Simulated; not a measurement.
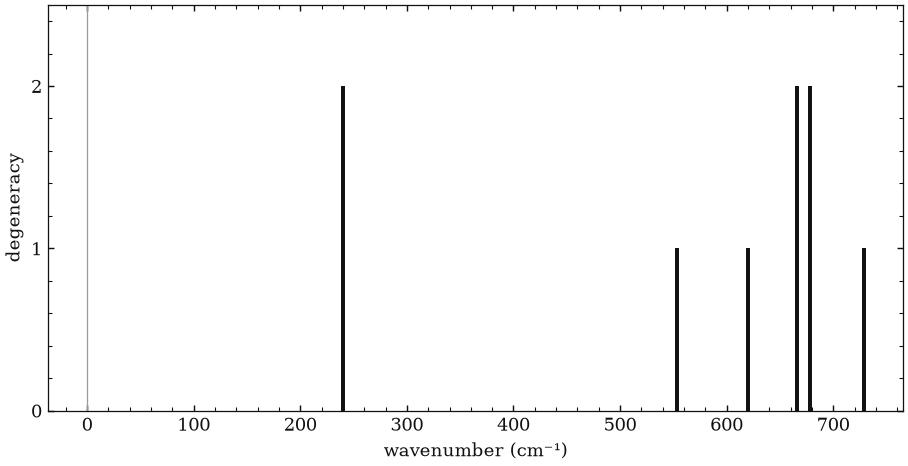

The figure shows the zone-centre optical phonon frequencies (the three acoustic modes are left out).

Computed with an electronic-structure code: harmonic phonon frequencies at the zone centre with atoms at rest in the given cell, without the long-range term of polar modes, the three translations left out, imaginary frequencies are negative; plane waves with PAW datasets, Γ-centred k mesh. Level: LDA, no spin polarisation.

For which of these solids was it computed?
A. TaN, P-6m2 (No. 187), 10.5 Å³/atom
B. AlN, P6_3mc (No. 186), 10.2 Å³/atom
C. BN, P6_3/mmc (No. 194), 8.7 Å³/atom

B, AlN: modes from 239.6 to 729.2 cm⁻¹. The others give: TaN, modes from 539.2 to 565.7 cm⁻¹; BN, modes from 50.1 to 1384.8 cm⁻¹.

For TaN, limits of the calculation: metal sensitive to the k mesh.

Run times: 3 timed runs behind this (LDA phonon) took 1.7 to 16 min of wall time each, on one thread of AMD EPYC (Zen 3) or Intel Xeon at 2.5 GHz (Skylake/Cascade Lake). The hosts were shared, and the program was a development build.
